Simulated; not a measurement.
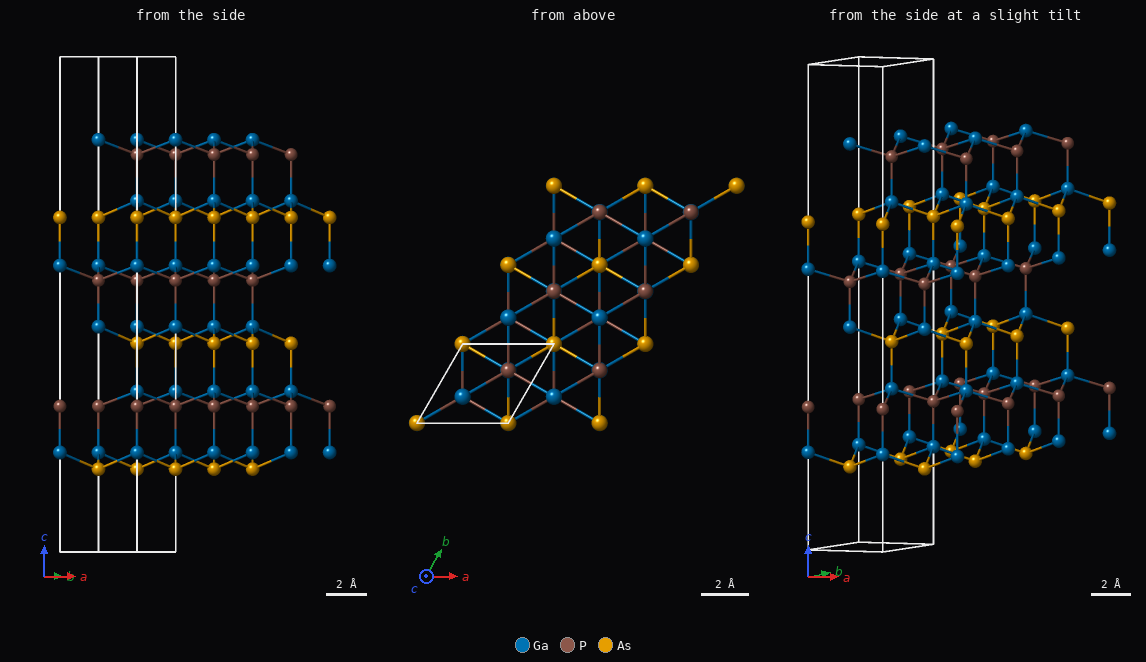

A ball-and-stick picture of a periodic slab, seen from the side, from above and from the side at a slight tilt. The surface normal points up in side views; the box is the simulation cell. 2×3 cells are drawn in the plane, with atoms at the edges repeated.

The cell holds 6 Ga, 3 As, 3 P.

Name the terminations.

The top face ends in Ga, the bottom face in As. The faces differ, so the slab can carry a dipole.

What is the slab's thickness, atom centre to atom centre?

About 17 Å from the lowest to the highest atom, with about 8 Å of vacuum to the next image.

How are the atomic planes stacked?

Twelve planes: Ga / P / Ga / As / Ga / P / Ga / As / Ga / P / Ga / As.

Provenance: a structure listed in the Materials Project. The crystal was then opened or pressed together across a cut. A calculation with the program used it as input.

At this level of theory the run's own cell isn't at rest (forces up to 0.6 eV/Å), so its distances can differ from those at equilibrium, the more so the softer the solid.

The r2SCAN single point behind this (12 atoms in its input) took 29 s on 2 threads of AMD EPYC 9R45 (Zen 5), with a peak memory of 1.5 GiB. The command was `dft run input.yaml --threads 2 --pin off --max-ram 5120MiB --backend cpu --events-out ev --progress --plain --runs-dir out`. The host was shared with other jobs. The program was a development build.
